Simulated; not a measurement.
Geometry relaxation, with input and output: Cu (part 2 of 3)

The same run, continued: Cu (slab, 16 atoms in the cell); DFT PBE+D3(BJ), scalar-relativistic, plane waves, PAW, no spin polarisation; cutoff 420 eV, 6×6×1 k-mesh, Gaussian smearing of 0.1 eV. The structure derives from an entry of the Crystallography Open Database. The input holds or restrains some coordinates.

Geometry of the input (Å; fractional positions):
```
5.0394  0.0000  0.0000
-2.5197  4.3642  0.0000
0.0000  0.0000  23.1719
Cu 0.3333  0.1667  0.3668
Cu 0.3333  0.6667  0.3668
Cu 0.8333  0.1667  0.3668
Cu 0.8333  0.6667  0.3668
Cu 0.6667  0.3333  0.4556
Cu 0.6667  0.8333  0.4556
Cu 0.1667  0.3333  0.4556
Cu 0.1667  0.8333  0.4556
Cu -0.0000  0.5000  0.5444
Cu 0.0000  0.0000  0.5444
Cu 0.5000  0.5000  0.5444
Cu 0.5000  0.0000  0.5444
Cu 0.3333  0.6667  0.6332
Cu 0.3333  0.1667  0.6332
Cu 0.8333  0.6667  0.6332
Cu 0.8333  0.1667  0.6332
```

Output, continued:
```
  k-point 0: bands = ["-109.4056", "-109.3963", "-109.3917", "-109.3917", "-109.3917", "-109.3878", "-109.3878", "-109.3878", "-109.1447", "-109.1415", "-109.1335", "-109.1335", "-109.1335", "-109.1303", "-109.1303", "-109.1303", "-66.8229", "-66.8229", "-66.8229", "-66.8218", "-66.8179", "-66.8179", "-66.8179", "-66.7765", "-66.7765", "-66.7765", "-66.7597", "-66.7597", "-66.7597", "-66.7560", "-66.7475", "-66.7475", "-66.7475", "-66.7317", "-66.7317", "-66.7317", "-66.7203", "-66.7203", "-66.7100", "-66.7100",
      "-66.5962", "-66.5962", "-66.5962", "-66.5935", "-66.5935", "-66.5935", "-66.5254", "-66.5254", "-66.5254", "-66.5226", "-66.5226", "-66.5226", "-66.5012", "-66.5012", "-66.4984", "-66.4984", "-66.4515", "-66.4475", "-66.4417", "-66.4417", "-66.4417", "-66.4377", "-66.4377", "-66.4377", "-6.0108", "-4.6727", "-2.9742", "-2.1167", "-1.8180", "-1.8180", "-1.8180", "-1.6983", "-1.6983", "-1.6983", "-1.2678", "-1.2678", "-1.2678", "-1.1977", "-1.1977", "-1.1977",
      "-1.1344", "-1.1344", "-1.1344", "-0.7376", "-0.7376", "-0.7376", "-0.1253", "-0.1253", "-0.1253", "0.0588", "0.0663", "0.0663", "0.0663", "0.0988", "0.1776", "0.1776", "0.2307", "0.2307", "0.2820", "0.2820", "0.2820", "0.3988", "0.4450", "0.4450", "0.4497", "0.4497", "0.4497", "0.4946", "0.4946", "0.7963", "0.7963", "0.7963", "0.7989", "0.7989", "0.7989", "1.0490", "1.0490", "1.2012", "1.2012", "1.3302",
      "1.3302", "1.3302", "1.3914", "1.3914", "1.3914", "1.5046", "1.5046", "1.5996", "1.5996", "1.5996", "1.6102", "1.6102", "1.6102", "1.6535", "1.6535", "1.6661", "1.6661", "1.6661", "1.7386", "1.7386", "1.7386", "1.8943", "1.8943", "1.8943", "1.9018", "1.9018", "1.9018", "1.9601", "2.9148", "2.9682", "2.9682", "2.9682", "4.0347", "4.0347", "4.0347", "4.6238", "4.6238", "4.6238", "4.7962", "4.7962",
      "4.7962", "7.5255", "7.7120", "7.7653", "7.7653", "7.7653", "8.6053", "8.6053", "8.6053", "8.7188", "9.0970", "9.5531", "9.5531", "9.5531", "10.7957", "10.7957", "10.7957", "10.8067", "10.9956", "12.3978", "12.3978", "12.3978", "13.0220"]
  k-point 1: bands = ["-109.4047", "-109.3957", "-109.3927", "-109.3917", "-109.3917", "-109.3882", "-109.3878", "-109.3878", "-109.1439", "-109.1408", "-109.1343", "-109.1335", "-109.1335", "-109.1311", "-109.1303", "-109.1303", "-66.8201", "-66.8195", "-66.8195", "-66.8169", "-66.8149", "-66.8149", "-66.8133", "-66.7779", "-66.7763", "-66.7763", "-66.7611", "-66.7611", "-66.7576", "-66.7569", "-66.7492", "-66.7492", "-66.7457", "-66.7353", "-66.7353", "-66.7303", "-66.7260", "-66.7222", "-66.7164", "-66.7114",
      "-66.5927", "-66.5927", "-66.5900", "-66.5900", "-66.5899", "-66.5872", "-66.5289", "-66.5289", "-66.5262", "-66.5262", "-66.5238", "-66.5210", "-66.5076", "-66.5049", "-66.5028", "-66.5001", "-66.4508", "-66.4468", "-66.4424", "-66.4417", "-66.4417", "-66.4384", "-66.4377", "-66.4377", "-5.7820", "-4.4539", "-2.7727", "-2.0463", "-1.9550", "-1.7618", "-1.7618", "-1.7529", "-1.6234", "-1.6234", "-1.3385", "-1.2056", "-1.2056", "-1.1802", "-1.1515", "-1.1515",
      "-0.9986", "-0.9986", "-0.9984", "-0.6833", "-0.6833", "-0.6765", "-0.1717", "-0.1717", "-0.1213", "-0.0302", "-0.0029", "0.1037", "0.1100", "0.1100", "0.1153", "0.2353", "0.2353", "0.2605", "0.2695", "0.2922", "0.3096", "0.3159", "0.3230", "0.3737", "0.3737", "0.3852", "0.4977", "0.5157", "0.5702", "0.5702", "0.5717", "0.6990", "0.8088", "0.8732", "0.8732", "1.0010", "1.0111", "1.1635", "1.2073", "1.2129",
      "1.2129", "1.2565", "1.2683", "1.2755", "1.2755", "1.3156", "1.3774", "1.3774", "1.4647", "1.5015", "1.5192", "1.5292", "1.5292", "1.5595", "1.5801", "1.5961", "1.5961", "1.6284", "1.6284", "1.6567", "1.6834", "1.7265", "1.7265", "1.7942", "1.7972", "1.7972", "1.8143", "1.9701", "2.4283", "2.6060", "3.0753", "3.0753", "3.5027", "3.7821", "3.7821", "4.0060", "4.8279", "4.8279", "5.7463", "5.7463",
      "6.0617", "7.7105", "7.9328", "7.9553", "7.9553", "8.2350", "8.8998", "8.8998", "8.9370", "9.0318", "9.2798", "9.6273", "9.6273", "9.7921", "11.0097", "11.0740", "11.2033", "11.2272", "11.2272", "12.1732", "12.1732", "12.5603", "13.1045"]
  k-point 2: bands = ["-109.4023", "-109.3954", "-109.3940", "-109.3917", "-109.3917", "-109.3897", "-109.3877", "-109.3877", "-109.1419", "-109.1387", "-109.1363", "-109.1335", "-109.1335", "-109.1331", "-109.1303", "-109.1303", "-66.8154", "-66.8115", "-66.8115", "-66.8078", "-66.8074", "-66.8074", "-66.7990", "-66.7775", "-66.7775", "-66.7744", "-66.7638", "-66.7638", "-66.7618", "-66.7535", "-66.7522", "-66.7522", "-66.7438", "-66.7438", "-66.7408", "-66.7394", "-66.7336", "-66.7272", "-66.7262", "-66.7153",
      "-66.5843", "-66.5843", "-66.5816", "-66.5816", "-66.5727", "-66.5699", "-66.5375", "-66.5375", "-66.5347", "-66.5347", "-66.5252", "-66.5224", "-66.5194", "-66.5166", "-66.5073", "-66.5045", "-66.4489", "-66.4450", "-66.4441", "-66.4417", "-66.4417", "-66.4401", "-66.4377", "-66.4377", "-5.1148", "-3.8279", "-2.8998", "-2.2257", "-2.1058", "-1.6248", "-1.6248", "-1.5319", "-1.4211", "-1.4211", "-1.3823", "-1.0843", "-1.0843", "-1.0499", "-0.9750", "-0.9750",
      "-0.8157", "-0.7125", "-0.7125", "-0.5296", "-0.5296", "-0.5101", "-0.3102", "-0.3082", "-0.3082", "-0.1635", "-0.1370", "-0.0867", "-0.0143", "-0.0143", "0.0297", "0.0969", "0.0969", "0.2137", "0.2454", "0.2621", "0.2806", "0.3210", "0.3210", "0.3821", "0.4239", "0.4505", "0.4505", "0.4828", "0.4898", "0.5129", "0.6767", "0.6767", "0.6892", "0.7621", "0.7621", "0.7750", "0.7821", "0.7950", "0.8292", "0.8945",
      "0.8945", "0.9130", "0.9700", "0.9991", "1.1271", "1.1747", "1.1875", "1.1875", "1.2111", "1.2767", "1.2767", "1.3004", "1.3405", "1.3405", "1.3578", "1.4559", "1.4708", "1.4925", "1.5191", "1.5508", "1.5637", "1.5637", "1.6646", "1.6808", "1.6808", "1.6962", "1.7339", "1.7692", "1.7692", "2.8706", "3.1508", "3.1508", "3.1949", "3.7666", "3.7666", "4.6745", "5.1551", "5.1551", "5.2751", "7.0629",
      "7.0629", "7.8133", "8.2627", "8.5948", "8.6154", "8.6154", "9.5237", "9.5237", "9.5912", "9.8423", "10.1879", "10.4289", "10.4289", "10.8616", "11.3019", "11.6074", "11.6074", "11.6263", "11.8259", "11.9775", "12.2050", "12.5993", "12.6774"]
  k-point 6: bands = ["-109.3972", "-109.3972", "-109.3972", "-109.3907", "-109.3907", "-109.3907", "-109.3896", "-109.3870", "-109.1377", "-109.1377", "-109.1377", "-109.1345", "-109.1345", "-109.1345", "-109.1321", "-109.1289", "-66.8071", "-66.8071", "-66.8071", "-66.7982", "-66.7981", "-66.7937", "-66.7826", "-66.7826", "-66.7826", "-66.7743", "-66.7668", "-66.7668", "-66.7668", "-66.7601", "-66.7589", "-66.7501", "-66.7501", "-66.7501", "-66.7387", "-66.7387", "-66.7387", "-66.7292", "-66.7292", "-66.7292",
      "-66.5689", "-66.5679", "-66.5661", "-66.5652", "-66.5564", "-66.5564", "-66.5564", "-66.5537", "-66.5537", "-66.5537", "-66.5208", "-66.5208", "-66.5208", "-66.5181", "-66.5181", "-66.5181", "-66.4453", "-66.4453", "-66.4453", "-66.4413", "-66.4413", "-66.4413", "-66.4404", "-66.4364", "-3.5012", "-3.5012", "-3.5012", "-2.4369", "-2.4369", "-2.4369", "-1.3102", "-1.3102", "-1.3102", "-0.8723", "-0.8679", "-0.8528", "-0.8069", "-0.8069", "-0.8069", "-0.7291",
      "-0.7180", "-0.5836", "-0.5589", "-0.5589", "-0.5589", "-0.4405", "-0.4112", "-0.4112", "-0.4112", "-0.3309", "-0.3309", "-0.3309", "-0.0470", "-0.0470", "-0.0470", "-0.0238", "-0.0212", "0.0339", "0.0339", "0.0339", "0.0571", "0.0571", "0.0571", "0.2224", "0.2224", "0.2224", "0.3745", "0.3770", "0.4322", "0.4354", "0.5258", "0.5258", "0.5258", "0.5936", "0.5936", "0.5936", "0.8038", "0.8038", "0.8038", "0.8769",
      "0.8769", "0.8769", "0.8993", "1.0573", "1.0573", "1.0573", "1.0679", "1.0702", "1.2818", "1.2818", "1.2818", "1.3776", "1.3776", "1.3776", "1.4495", "1.4521", "1.4521", "1.4521", "1.5622", "1.5623", "1.5643", "1.5643", "1.5643", "1.5718", "1.5826", "1.5826", "1.5826", "1.6187", "1.6187", "1.6187", "2.5965", "2.5965", "2.5965", "4.7089", "4.7089", "4.7089", "6.7758", "6.9227", "6.9227", "6.9227",
      "7.0368", "7.0399", "7.8421", "7.8456", "8.6618", "9.7233", "9.7281", "9.7480", "9.7480", "9.7480", "10.3544", "10.3544", "10.3544", "11.0130", "11.3295", "11.3295", "11.3295", "11.4174", "11.4174", "11.4174", "11.8060", "13.2219", "13.2285"]
--- Relaxed structure (3 steps of the walk, 3 accepted, 0 SCFs on fresh bases) ---
  F+E_penalty+E_count = -106006.16483500 eV   max|allowed force component| = 4.990e-4 eV/Å
  atoms:
    - { symbol: Cu, position: [0.33333333333333337, 0.16666666666666669, 0.3668229667999999] }
    - { symbol: Cu, position: [0.33333333333333337, 0.6666666666666666, 0.3668229667999999] }
    - { symbol: Cu, position: [0.8333333333333334, 0.16666666666666666, 0.3668229667999999] }
    - { symbol: Cu, position: [0.8333333333333335, 0.6666666666666665, 0.3668229667999999] }
    - { symbol: Cu, position: [0.6666666666666665, 0.3333333333333334, 0.4556076556] }
    - { symbol: Cu, position: [0.6666666666666667, 0.8333333333333333, 0.4556076556] }
    - { symbol: Cu, position: [0.16666666666666666, 0.33333333333333337, 0.4556076556] }
    - { symbol: Cu, position: [0.16666666666666669, 0.8333333333333333, 0.4556076556] }
    - { symbol: Cu, position: [2.7755575615628914e-17, 0.5, 0.543869522366521] }
    - { symbol: Cu, position: [5.782411586050829e-18, 1.0408340855860841e-17, 0.543869522366521] }
    - { symbol: Cu, position: [0.5, 0.49999999999999994, 0.543869522366521] }
    - { symbol: Cu, position: [0.49999999999999994, 1.0408340855456946e-17, 0.543869522366521] }
    - { symbol: Cu, position: [0.33333333333333337, 0.6666666666666666, 0.6328934578435266] }
    - { symbol: Cu, position: [0.33333333333333337, 0.16666666666666669, 0.6328934578435266] }
    - { symbol: Cu, position: [0.8333333333333335, 0.6666666666666665, 0.6328934578435266] }
    - { symbol: Cu, position: [0.8333333333333334, 0.16666666666666666, 0.6328934578435266] }
```

Trajectory as extended XYZ (Å, eV, eV/Å), 3 frames, from step=1 to step=3:
```
16
Lattice="5.0394 0.0000 0.0000 -2.5197 4.3642 0.0000 0.0000 0.0000 23.1719" Properties=species:S:1:pos:R:3:forces:R:3 step=1 energy=-106006.16319
Cu    1.2598    0.7274    8.5000    0.0000   0.0000  -0.0237
Cu    0.0000    2.9095    8.5000    0.0000   0.0000  -0.0237
Cu    3.7795    0.7274    8.5000    0.0000   0.0000  -0.0237
Cu    2.5197    2.9095    8.5000    0.0000   0.0000  -0.0237
Cu    2.5197    1.4547   10.5573    0.0000   0.0000   0.0804
Cu    1.2598    3.6369   10.5573    0.0000   0.0000   0.0804
Cu    0.0000    1.4547   10.5573    0.0000   0.0000   0.0804
Cu   -1.2598    3.6369   10.5573    0.0000   0.0000   0.0804
Cu   -1.2598    2.1821   12.6146    0.0000   0.0000  -0.0804
Cu    0.0000    0.0000   12.6146    0.0000   0.0000  -0.0804
Cu    1.2598    2.1821   12.6146    0.0000   0.0000  -0.0804
Cu    2.5197    0.0000   12.6146    0.0000   0.0000  -0.0804
Cu    0.0000    2.9095   14.6719    0.0000   0.0000   0.0238
Cu    1.2598    0.7274   14.6719    0.0000   0.0000   0.0238
Cu    2.5197    2.9095   14.6719    0.0000   0.0000   0.0238
Cu    3.7795    0.7274   14.6719    0.0000   0.0000   0.0238
16
Lattice="5.0394 0.0000 0.0000 -2.5197 4.3642 0.0000 0.0000 0.0000 23.1719" Properties=species:S:1:pos:R:3:forces:R:3 step=2 energy=-106006.16426
Cu    1.2598    0.7274    8.5000    0.0000   0.0000  -0.0237
Cu    0.0000    2.9095    8.5000    0.0000   0.0000  -0.0237
Cu    3.7795    0.7274    8.5000    0.0000   0.0000  -0.0237
Cu    2.5197    2.9095    8.5000    0.0000   0.0000  -0.0237
Cu    2.5197    1.4547   10.5573    0.0000   0.0000   0.0574
Cu    1.2598    3.6369   10.5573    0.0000   0.0000   0.0574
Cu    0.0000    1.4547   10.5573    0.0000   0.0000   0.0574
Cu   -1.2598    3.6369   10.5573    0.0000   0.0000   0.0574
Cu   -1.2598    2.1821   12.6097    0.0000   0.0000  -0.0483
Cu    0.0000    0.0000   12.6097    0.0000   0.0000  -0.0483
Cu    1.2598    2.1821   12.6097    0.0000   0.0000  -0.0483
Cu    2.5197    0.0000   12.6097    0.0000   0.0000  -0.0483
Cu    0.0000    2.9095   14.6691    0.0000   0.0000   0.0146
Cu    1.2598    0.7274   14.6691    0.0000   0.0000   0.0146
Cu    2.5197    2.9095   14.6691    0.0000   0.0000   0.0146
Cu    3.7795    0.7274   14.6691    0.0000   0.0000   0.0146
16
Lattice="5.0394 0.0000 0.0000 -2.5197 4.3642 0.0000 0.0000 0.0000 23.1719" Properties=species:S:1:pos:R:3:forces:R:3 step=3 energy=-106006.16484
Cu    1.2598    0.7274    8.5000    0.0000   0.0000  -0.0241
Cu    0.0000    2.9095    8.5000    0.0000   0.0000  -0.0241
Cu    3.7795    0.7274    8.5000    0.0000   0.0000  -0.0241
Cu    2.5197    2.9095    8.5000    0.0000   0.0000  -0.0241
Cu    2.5197    1.4547   10.5573    0.0000   0.0000   0.0234
Cu    1.2598    3.6369   10.5573    0.0000   0.0000   0.0234
Cu    0.0000    1.4547   10.5573    0.0000   0.0000   0.0234
Cu   -1.2598    3.6369   10.5573    0.0000   0.0000   0.0234
Cu   -1.2598    2.1821   12.6025    0.0000   0.0000   0.0003
Cu    0.0000    0.0000   12.6025    0.0000   0.0000   0.0003
Cu    1.2598    2.1821   12.6025    0.0000   0.0000   0.0003
Cu    2.5197    0.0000   12.6025    0.0000   0.0000   0.0003
Cu    0.0000    2.9095   14.6654    0.0000   0.0000   0.0005
Cu    1.2598    0.7274   14.6654    0.0000   0.0000   0.0005
Cu    2.5197    2.9095   14.6654    0.0000   0.0000   0.0005
Cu    3.7795    0.7274   14.6654    0.0000   0.0000   0.0005
```

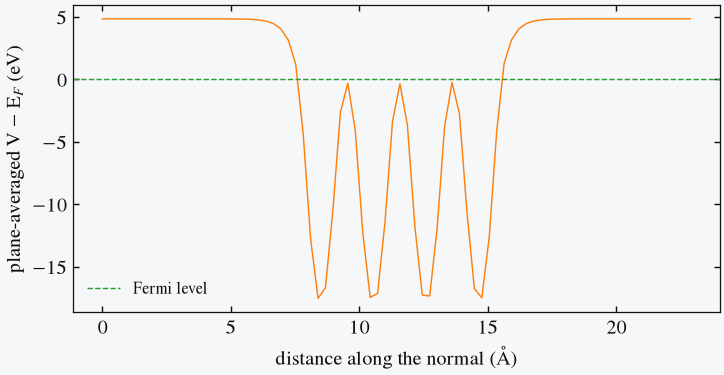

**Figure 1.** Plane average of the electrostatic potential energy of an electron across the cell, from the Fermi level. The vacuum level lies 4.84 eV above the Fermi level.

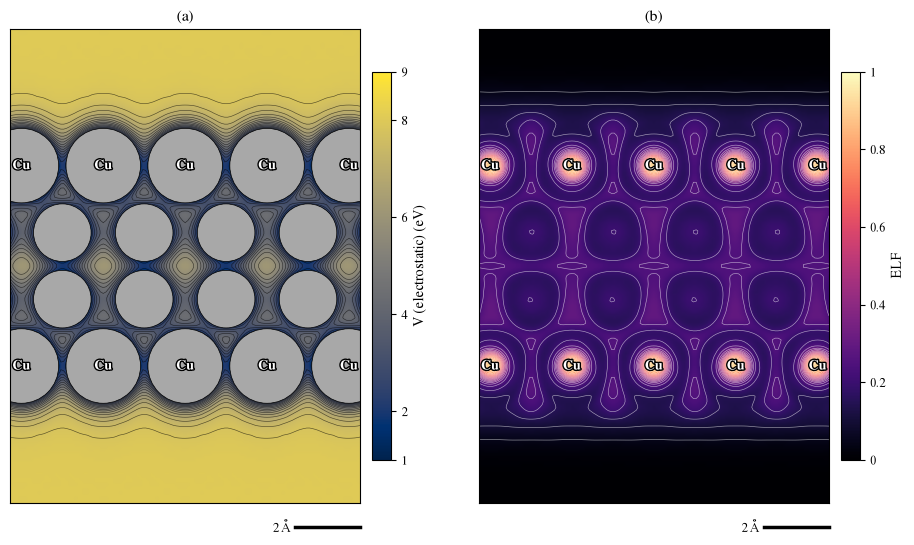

**Figure 2.** (a) electrostatic potential energy of an electron; (b) ELF on the (100) plane of the calculation cell, a cut from vacuum to vacuum. Grey discs, where drawn, cover atomic cores. The section cuts through Cu sites. Cu–Cu (2.52 Å): the ELF is about 0.25 at the midpoint (no localised pair between them). The strong features right at Cu lie inside the PAW spheres (semicore, d or f shells) and say nothing about bonding. The fields are those of the smooth PAW valence density.

Timing: a run of the PBE+D3(BJ) relaxation behind this (16 atoms in its input) needed 70 s of wall time on 4 threads of Arm Neoverse V1, with a peak memory of 2.1 GiB. The command was `dft run input.yaml --threads 4 --pin off --max-ram 10240MiB --backend cpu --events-out ev --progress --plain --runs-dir out`. The host was shared, so the time is rough. The program was a development build.
